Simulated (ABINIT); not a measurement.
Electronic-structure run of BaZrO₃ (part 2 of 4)

The same run, continued: BaZrO₃ (5 atoms in the cell); Kohn-Sham DFT of a periodic cell, HCTH407, JTH PAW PBE v2.0, no spin polarisation (ABINIT 10.8.3); cutoff 625.86 eV, 6×6×6 k-mesh, fermi-dirac of 0.05 eV. The structure derives from an entry of the Crystallography Open Database.

Geometry of the input (Å; fractional positions):
```
4.1913  0.0000  0.0000
0.0000  4.1913  0.0000
0.0000  0.0000  4.1913
Ba 0.0000  0.0000  0.0000
Zr 0.5000  0.5000  0.5000
O  0.5000  0.5000  0.0000
O  0.5000  0.0000  0.5000
O  0.0000  0.5000  0.5000
```

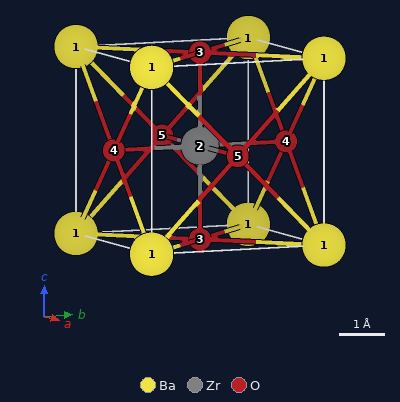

*The structure as given in the input (ball-and-stick view of the cell of the calculation, seen slightly off an axis; atoms are numbered from 1 in the order of the input).*

### Output, continued
```
 cartesian forces (eV/Angstrom) at end:
    1     -0.00000000000000    -0.00000000000000    -0.00000000000000
    2     -0.00000000000000    -0.00000000000000    -0.00000000000000
    3     -0.00000000000000    -0.00000000000000    -0.00000000000000
    4     -0.00000000000000    -0.00000000000000    -0.00000000000000
    5     -0.00000000000000    -0.00000000000000    -0.00000000000000
 frms,max,avg= 0.0000000E+00 0.0000000E+00   0.000E+00  0.000E+00  0.000E+00 e/A
 length scales=  1.000000000000  1.000000000000  1.000000000000 bohr
              =  0.529177210544  0.529177210544  0.529177210544 angstroms
 Fermi (or HOMO) energy (hartree) =   0.23686   Average Vxc (hartree)=  -0.39426
 Eigenvalues (hartree) for nkpt=  20  k points:
 kpt#   1, nband= 24, wtk=  0.00463, kpt=  0.0000  0.0000  0.0000 (reduced coord)
  -1.57215   -0.77186   -0.76619   -0.76619   -0.76619   -0.43092   -0.42110   -0.42110
  -0.21946   -0.21946   -0.21946    0.12141    0.12141    0.12141    0.13976    0.13976
   0.13976    0.16572    0.16572    0.16572    0.29635    0.29635    0.29635    0.36278
      occupation numbers for kpt#   1
   2.00000    2.00000    2.00000    2.00000    2.00000    2.00000    2.00000    2.00000
   2.00000    2.00000    2.00000    2.00000    2.00000    2.00000    2.00000    2.00000
   2.00000    2.00000    2.00000    2.00000    0.00000    0.00000    0.00000    0.00000
 prteigrs : prtvol=0 or 1, do not print more k-points.

--- !EnergyTerms
iteration_state     : {dtset: 1, }
comment             : Components of total free energy in Hartree
kinetic             :  4.47467732427217E+01
hartree             :  2.62225092408394E+01
xc                  : -2.63936942705930E+01
Ewald energy        : -9.89944784842417E+01
psp_core            :  7.33059994018015E+00
local_psp           : -9.09979255322678E+01
PAW spherical_terms :  1.55720176638322E+01
internal            : -1.22514198199529E+02
'-kT*entropy'       :  3.13318366511769E-15
total_energy        : -1.22514198199529E+02
total_energy_eV     : -3.33378116782405E+03
...

--- !EnergyTermsDC
iteration_state     : {dtset: 1, }
comment             : '"Double-counting" decomposition of free energy'
band_energy         : -1.11068316616521E+01
Ewald energy        : -9.89944784842417E+01
psp_core            :  7.33059994018015E+00
xc_dc               : -2.38234388804350E+01
PAW spherical_terms :  4.07995066974308E+00
internal            : -1.22514198416406E+02
'-kT*entropy'       :  3.13318366511769E-15
total_energy_dc     : -1.22514198416406E+02
total_energy_dc_eV  : -3.33378117372556E+03
...

--- !EnergyTermsWithPAWCore
iteration_state     : {dtset: 1, }
comment             : 'Components of total free energy, including PAW core contributions'
Total energy        : -1.19679610018514E+04
Total energy DC     : -1.19679610020683E+04
Total energy (eV)   : -3.25664809398216E+05
Total energy DC (eV): -3.25664809404117E+05
...

 Cartesian components of stress tensor (hartree/bohr^3)
  sigma(1 1)= -1.90824498E-04  sigma(3 2)=  0.00000000E+00
  sigma(2 2)= -1.90824498E-04  sigma(3 1)=  0.00000000E+00
  sigma(3 3)= -1.90824498E-04  sigma(2 1)=  0.00000000E+00

-Cartesian components of stress tensor (GPa)         [Pressure=  5.6143E+00 GPa]
- sigma(1 1)= -5.61425057E+00  sigma(3 2)=  0.00000000E+00
- sigma(2 2)= -5.61425057E+00  sigma(3 1)=  0.00000000E+00
- sigma(3 3)= -5.61425057E+00  sigma(2 1)=  0.00000000E+00

================================================================================
== DATASET  2 ==================================================================

--- !DatasetInfo
iteration_state: {dtset: 2, }
dimensions: {natom: 5, nkpt: 34, mband: 28, nsppol: 1, nspinor: 1, nspden: 1, mpw: 2641, }
cutoff_energies: {ecut:  23.0, pawecutdg:  45.0, }
electrons: {nelect:   4.00000000E+01, charge:   0.00000000E+00, occopt:   3.00000000E+00, tsmear:   1.83747000E-03, }
meta: {optdriver: 0, ionmov: 0, optcell: 0, iscf: -2, paral_kgb: 0, }
...

 mkfilename : getden/=0, take file _DEN from output of DATASET   1.

 Exchange-correlation functional for the present dataset will be:
  GGA: HCTH407 functional - ixc=27
  A.D. Boese, and N.C. Handy, JCP 114, 5497 (2001)

 Real(R)+Recip(G) space primitive vectors, cartesian coordinates (Bohr,Bohr^-1):
 R(1)=  7.9204847  0.0000000  0.0000000  G(1)=  0.1262549  0.0000000  0.0000000
 R(2)=  0.0000000  7.9204847  0.0000000  G(2)=  0.0000000  0.1262549  0.0000000
 R(3)=  0.0000000  0.0000000  7.9204847  G(3)=  0.0000000  0.0000000  0.1262549
 Unit cell volume ucvol=  4.9688430E+02 bohr^3
 Angles (23,13,12)=  9.00000000E+01  9.00000000E+01  9.00000000E+01 degrees

 Coarse grid specifications (used for wave-functions):

 getcut: wavevector=  0.0000  0.0000  0.0000  ngfft=  36  36  36
         ecut(hartree)=     23.000   => boxcut(ratio)=   2.10534

 Fine grid specifications (used for densities):

 getcut: wavevector=  0.0000  0.0000  0.0000  ngfft=  48  48  48
         ecut(hartree)=     45.000   => boxcut(ratio)=   2.00686
--------------------------------------------------------------------------------

================================================================================
 Non-SCF case, kpt    1 (  0.00000  0.00000  0.00000), residuals and eigenvalues=
  7.34E-13  4.84E-13  3.37E-13  1.32E-13  4.31E-13  7.41E-13  3.69E-13  2.38E-13
  4.41E-13  1.01E-13  4.05E-13  4.45E-13  5.83E-13  4.97E-13  9.27E-13  6.00E-13
  7.84E-13  9.44E-13  4.78E-13  6.18E-13  7.98E-13  7.93E-13  4.39E-13  2.32E-13
  1.61E-13  8.05E-13  2.94E-11  1.98E-11
 -1.5721E+00 -7.7186E-01 -7.6619E-01 -7.6619E-01 -7.6619E-01 -4.3092E-01
 -4.2110E-01 -4.2110E-01 -2.1946E-01 -2.1946E-01 -2.1946E-01  1.2141E-01
  1.2141E-01  1.2141E-01  1.3976E-01  1.3976E-01  1.3976E-01  1.6572E-01
  1.6572E-01  1.6572E-01  2.9635E-01  2.9635E-01  2.9635E-01  3.6278E-01
  3.6278E-01  4.1278E-01  4.3950E-01  4.3950E-01
 Non-SCF case, kpt    2 (  0.00000  0.10000  0.00000), residuals and eigenvalues=
  5.81E-13  1.60E-13  3.48E-13  7.81E-13  2.71E-13  5.44E-13  1.65E-13  2.36E-13
  3.98E-13  2.69E-13  9.11E-13  9.30E-13  7.41E-13  7.80E-13  5.57E-13  3.79E-13
  2.75E-13  1.61E-13  5.84E-13  4.99E-13  5.18E-13  7.66E-13  6.30E-13  9.50E-13
  6.12E-13  9.26E-13  1.69E-09  1.93E-09
 -1.5721E+00 -7.7271E-01 -7.6617E-01 -7.6617E-01 -7.6598E-01 -4.3063E-01
 -4.2102E-01 -4.1902E-01 -2.1925E-01 -2.1925E-01 -2.1877E-01  1.1573E-01
  1.2031E-01  1.2031E-01  1.3635E-01  1.3635E-01  1.3731E-01  1.5581E-01
  1.6439E-01  1.6439E-01  2.9754E-01  3.0450E-01  3.0450E-01  3.6826E-01
  3.6864E-01  4.2031E-01  4.3953E-01  4.5192E-01
 Non-SCF case, kpt    3 (  0.00000  0.20000  0.00000), residuals and eigenvalues=
  5.98E-13  2.50E-13  3.58E-13  4.09E-13  4.35E-13  4.23E-13  4.52E-13  9.16E-13
  6.67E-13  4.22E-13  6.21E-13  2.68E-13  4.66E-13  4.10E-13  5.79E-13  9.06E-13
  3.14E-13  3.89E-13  4.91E-13  5.90E-13  2.87E-13  1.94E-13  9.05E-13  9.35E-13
  6.60E-13  9.61E-13  9.14E-13  2.39E-04
 -1.5721E+00 -7.7486E-01 -7.6612E-01 -7.6612E-01 -7.6549E-01 -4.3162E-01
 -4.2083E-01 -4.1161E-01 -2.1869E-01 -2.1869E-01 -2.1697E-01  9.7547E-02
  1.1722E-01  1.1722E-01  1.2828E-01  1.2828E-01  1.3129E-01  1.3730E-01
  1.6172E-01  1.6172E-01  3.0081E-01  3.2525E-01  3.2525E-01  3.8266E-01
  3.8458E-01  4.3956E-01  4.3960E-01  4.7411E-01
 Non-SCF case, kpt    4 (  0.00000  0.30000  0.00000), residuals and eigenvalues=
  6.60E-13  3.42E-13  5.10E-13  4.05E-13  6.28E-13  2.11E-13  9.13E-13  6.67E-13
  2.05E-13  6.50E-13  3.79E-13  8.69E-13  5.00E-13  5.38E-13  3.13E-13  3.78E-13
  4.56E-13  6.59E-13  6.62E-13  3.70E-13  2.09E-13  9.97E-13  4.48E-13  2.41E-13
  5.83E-13  5.89E-13  3.40E-11  1.05E-11
 -1.5721E+00 -7.7739E-01 -7.6605E-01 -7.6605E-01 -7.6492E-01 -4.3386E-01
 -4.2059E-01 -4.0092E-01 -2.1798E-01 -2.1798E-01 -2.1477E-01  7.1139E-02
  1.1289E-01  1.1289E-01  1.1995E-01  1.1995E-01  1.2356E-01  1.2447E-01
  1.5936E-01  1.5936E-01  3.0523E-01  3.5111E-01  3.5111E-01  4.0088E-01
  4.0588E-01  4.3957E-01  4.6180E-01  4.6639E-01
 Non-SCF case, kpt    5 (  0.00000  0.40000  0.00000), residuals and eigenvalues=
  8.11E-13  3.38E-13  4.01E-13  1.21E-13  5.12E-13  9.54E-13  7.92E-13  6.95E-13
  5.49E-13  4.55E-13  2.84E-13  5.21E-13  8.05E-13  5.07E-13  4.46E-13  3.58E-13
  4.83E-13  2.49E-13  5.57E-13  4.12E-13  5.46E-13  9.87E-13  4.82E-13  9.99E-13
  9.52E-13  4.99E-13  5.67E-13  3.82E-08
 -1.5720E+00 -7.7937E-01 -7.6599E-01 -7.6599E-01 -7.6447E-01 -4.3585E-01
 -4.2040E-01 -3.9158E-01 -2.1741E-01 -2.1741E-01 -2.1300E-01  4.9272E-02
  1.0886E-01  1.0886E-01  1.1445E-01  1.1445E-01  1.1551E-01  1.1936E-01
  1.5791E-01  1.5791E-01  3.0917E-01  3.7362E-01  3.7362E-01  4.1643E-01
  4.2491E-01  4.3928E-01  4.5241E-01  4.9286E-01
 Non-SCF case, kpt    6 (  0.00000  0.50000  0.00000), residuals and eigenvalues=
  3.24E-13  1.79E-13  7.42E-13  1.56E-13  3.36E-13  1.75E-13  5.28E-13  2.22E-13
  5.12E-13  6.55E-13  2.79E-13  2.00E-13  3.09E-13  3.63E-13  3.52E-13  2.63E-13
  2.68E-13  5.93E-13  2.56E-13  5.11E-13  9.62E-13  3.06E-13  9.23E-13  3.19E-13
  7.46E-13  6.53E-13  9.38E-13  4.96E-09
 -1.5720E+00 -7.8012E-01 -7.6597E-01 -7.6597E-01 -7.6430E-01 -4.3662E-01
 -4.2033E-01 -3.8786E-01 -2.1719E-01 -2.1719E-01 -2.1233E-01  4.0986E-02
  1.0720E-01  1.0720E-01  1.1262E-01  1.1262E-01  1.1278E-01  1.1749E-01
  1.5743E-01  1.5743E-01  3.1079E-01  3.8302E-01  3.8302E-01  4.2280E-01
  4.3276E-01  4.3892E-01  4.4879E-01  4.9120E-01
 Non-SCF case, kpt    7 (  0.10000  0.50000  0.00000), residuals and eigenvalues=
  6.31E-13  5.26E-13  1.75E-13  2.97E-13  7.37E-13  3.14E-13  4.39E-13  3.01E-13
  2.96E-13  6.57E-13  3.09E-13  9.43E-13  5.47E-13  7.35E-13  3.59E-13  4.62E-13
  9.83E-13  5.26E-13  7.82E-13  8.98E-13  5.24E-13  8.72E-13  7.92E-13  6.65E-13
  7.23E-13  7.49E-13  6.38E-13  1.61E-06
 -1.5720E+00 -7.7973E-01 -7.6681E-01 -7.6595E-01 -7.6459E-01 -4.3466E-01
 -4.1878E-01 -3.8830E-01 -2.1764E-01 -2.1684E-01 -2.1324E-01  4.0765E-02
  9.1637E-02  1.0570E-01  1.0608E-01  1.1033E-01  1.1832E-01  1.3453E-01
  1.4829E-01  1.5540E-01  3.1793E-01  3.8282E-01  3.8400E-01  4.2708E-01
  4.3867E-01  4.4644E-01  4.5443E-01  4.8051E-01
 Non-SCF case, kpt    8 (  0.20000  0.50000  0.00000), residuals and eigenvalues=
  5.41E-13  4.69E-13  2.62E-13  5.93E-13  7.17E-13  5.50E-13  6.82E-13  2.19E-13
  8.42E-13  7.18E-13  5.47E-13  2.88E-13  2.91E-13  4.45E-13  5.93E-13  5.01E-13
  3.27E-13  7.79E-13  5.26E-13  9.70E-13  5.87E-13  5.52E-13  2.31E-13  8.99E-13
  7.68E-13  6.83E-13  5.06E-10  1.89E-08
 -1.5720E+00 -7.7862E-01 -7.6898E-01 -7.6590E-01 -7.6541E-01 -4.3069E-01
 -4.1336E-01 -3.8943E-01 -2.1877E-01 -2.1592E-01 -2.1557E-01  4.0251E-02
  7.1887E-02  9.4880E-02  1.0160E-01  1.0455E-01  1.2470E-01  1.3587E-01
  1.5124E-01  1.5166E-01  3.3609E-01  3.8251E-01  3.8865E-01  4.3778E-01
  4.4880E-01  4.5554E-01  4.6935E-01  4.7691E-01
 Non-SCF case, kpt    9 (  0.30000  0.50000  0.00000), residuals and eigenvalues=
  5.32E-13  9.85E-13  4.60E-13  5.21E-13  9.77E-13  3.71E-13  5.69E-13  2.28E-13
  3.32E-13  3.44E-13  6.20E-13  6.54E-13  3.37E-13  4.34E-13  2.19E-13  3.36E-13
  3.95E-13  5.01E-13  3.30E-13  4.08E-13  8.12E-13  6.79E-13  4.62E-13  5.30E-13
  8.88E-13  9.03E-13  5.75E-11  1.21E-09
 -1.5719E+00 -7.7700E-01 -7.7157E-01 -7.6669E-01 -7.6584E-01 -4.2763E-01
 -4.0437E-01 -3.9084E-01 -2.2005E-01 -2.1837E-01 -2.1477E-01  3.9657E-02
  5.6228E-02  6.9936E-02  9.6333E-02  9.7707E-02  1.3242E-01  1.3578E-01
  1.4769E-01  1.6343E-01  3.5802E-01  3.8237E-01  3.9806E-01  4.3549E-01
  4.4987E-01  4.8199E-01  4.8459E-01  4.8854E-01
 Non-SCF case, kpt   10 (  0.40000  0.50000  0.00000), residuals and eigenvalues=
  2.49E-13  3.31E-13  2.96E-13  3.37E-13  1.93E-13  4.36E-13  2.94E-13  3.13E-13
  2.22E-13  3.22E-13  9.08E-13  2.43E-13  4.69E-13  4.44E-13  4.74E-13  3.29E-13
  4.21E-13  6.32E-13  2.04E-13  8.43E-13  3.65E-13  4.98E-13  5.89E-13  6.80E-13
  8.97E-13  8.48E-13  4.48E-08  1.24E-07
 -1.5719E+00 -7.7528E-01 -7.7362E-01 -7.6813E-01 -7.6579E-01 -4.2594E-01
 -3.9588E-01 -3.9199E-01 -2.2101E-01 -2.2055E-01 -2.1382E-01  3.8688E-02
  4.6219E-02  4.8769E-02  9.2039E-02  9.2391E-02  1.3855E-01  1.3925E-01
  1.4568E-01  1.6980E-01  3.7566E-01  3.8237E-01  4.0875E-01  4.2424E-01
  4.5884E-01  4.8909E-01  5.0514E-01  5.0810E-01
 Non-SCF case, kpt   11 (  0.50000  0.50000  0.00000), residuals and eigenvalues=
  3.39E-13  5.66E-13  1.87E-13  3.57E-13  2.58E-13  4.68E-13  2.74E-13  2.66E-13
  7.37E-13  3.47E-13  3.70E-13  1.17E-13  3.49E-13  4.34E-13  4.50E-13  5.80E-13
  7.08E-13  8.52E-13  5.96E-13  8.93E-13  3.39E-13  9.37E-13  6.80E-13  8.29E-13
  6.58E-13  5.98E-13  2.88E-13  5.62E-08
 -1.5719E+00 -7.7438E-01 -7.7438E-01 -7.6891E-01 -7.6577E-01 -4.2540E-01
 -3.9243E-01 -3.9243E-01 -2.2136E-01 -2.2136E-01 -2.1345E-01  3.6543E-02
  4.2511E-02  4.2780E-02  9.0409E-02  9.0409E-02  1.4086E-01  1.4086E-01
  1.4506E-01  1.7174E-01  3.8240E-01  3.8240E-01  4.1367E-01  4.2009E-01
  4.6212E-01  4.9042E-01  5.1186E-01  5.1186E-01
 Non-SCF case, kpt   12 (  0.42857  0.42857  0.00000), residuals and eigenvalues=
  4.61E-13  8.52E-13  3.22E-13  5.12E-13  1.23E-13  3.60E-13  9.36E-13  8.03E-13
  3.96E-13  2.78E-13  3.13E-13  7.73E-13  3.31E-13  2.28E-13  1.32E-13  3.42E-13
  8.39E-13  7.49E-13  4.72E-13  4.91E-13  8.92E-13  9.23E-13  2.48E-13  4.49E-13
  5.66E-13  4.25E-13  8.57E-09  4.31E-07
 -1.5719E+00 -7.7492E-01 -7.7399E-01 -7.6809E-01 -7.6579E-01 -4.2592E-01
 -3.9411E-01 -3.9392E-01 -2.2134E-01 -2.2023E-01 -2.1383E-01  4.0973E-02
  4.5902E-02  4.7177E-02  9.2224E-02  9.2328E-02  1.3728E-01  1.4059E-01
  1.4568E-01  1.6987E-01  3.7867E-01  3.7900E-01  4.0741E-01  4.2510E-01
  4.5870E-01  4.8916E-01  5.0296E-01  5.1052E-01
 Non-SCF case, kpt   13 (  0.35714  0.35714  0.00000), residuals and eigenvalues=
  1.62E-13  2.63E-13  4.39E-13  3.08E-13  6.38E-13  2.27E-13  3.02E-13  5.56E-13
  9.90E-13  2.32E-13  8.63E-13  3.73E-13  3.82E-13  3.69E-13  1.73E-13  2.29E-13
  6.92E-13  3.05E-13  5.14E-13  5.36E-13  5.31E-13  2.77E-13  4.30E-13  5.25E-13
  8.02E-13  3.37E-13  5.74E-10  2.67E-11
 -1.5720E+00 -7.7570E-01 -7.7290E-01 -7.6651E-01 -7.6584E-01 -4.2714E-01
 -3.9879E-01 -3.9806E-01 -2.2122E-01 -2.1758E-01 -2.1484E-01  5.3571E-02
  5.5157E-02  6.0153E-02  9.7525E-02  9.7528E-02  1.2970E-01  1.3998E-01
  1.4762E-01  1.6490E-01  3.6806E-01  3.6849E-01  3.9026E-01  4.3661E-01
  4.4889E-01  4.7946E-01  4.8585E-01  4.8654E-01
 Non-SCF case, kpt   14 (  0.28571  0.28571  0.00000), residuals and eigenvalues=
  6.77E-13  5.21E-13  3.21E-13  5.96E-13  3.64E-13  4.11E-13  6.67E-13  5.18E-13
  2.99E-13  2.62E-13  5.86E-13  2.44E-13  3.40E-13  3.77E-13  3.40E-13  6.71E-13
  2.31E-13  2.25E-13  2.47E-13  8.45E-13  7.24E-13  8.68E-13  7.51E-13  5.43E-13
  5.98E-13  5.48E-13  4.98E-10  3.24E-08
```

Run time: the HCTH407 band structure behind this (5 atoms in its input) took 1.9 min (wall time) on one thread of Arm Neoverse V2. Launch command: `abinit run.abi > log 2>&1`. The host was shared with other jobs, which can slow a run.
